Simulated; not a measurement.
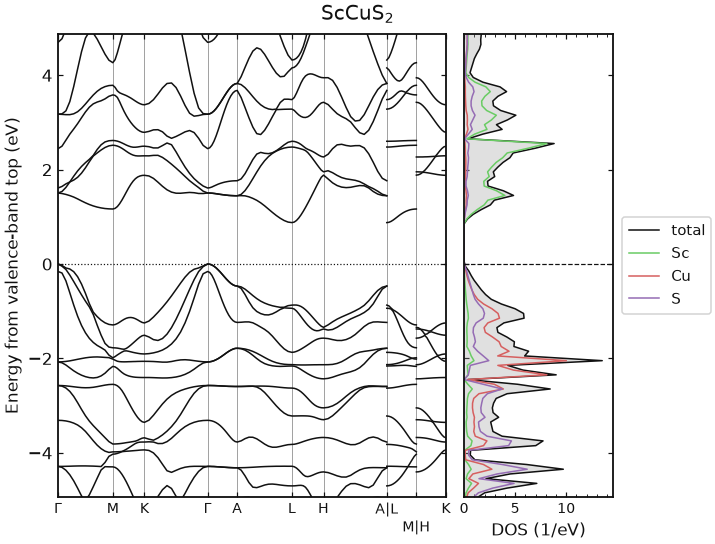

Band structure and density of states of ScCuS2, space group P3m1 (No. 156), 4 atoms in the cell. Method: DFT PBE, scalar-relativistic, plane waves, PAW, no spin polarisation, 9×9×6 k mesh, 420 eV cutoff. Energies are counted from the top of the valence band. The partial curves are projected on Löwdin-orthogonalised atomic shells.

The bands leave a gap. The gap along this path is 0.88 eV and indirect, from the valence-band top at Γ to the conduction-band bottom at L; the smallest direct gap is 1.50 eV, at Γ. Two bands meet at the valence-band top at Γ: it is doubly degenerate (spin aside). The next level lies only 0.16 eV lower. The top valence band spans 1.4 eV and the lowest conduction band 1.1 eV. The direct gaps are 1.75 eV at L, 2.46 eV at M and 1.91 eV at A.

Cost: the PBE single point behind this (4 atoms in its input) took 1.8 min of wall time on one thread of Arm Neoverse V1. The host was shared, and the program was a development build.
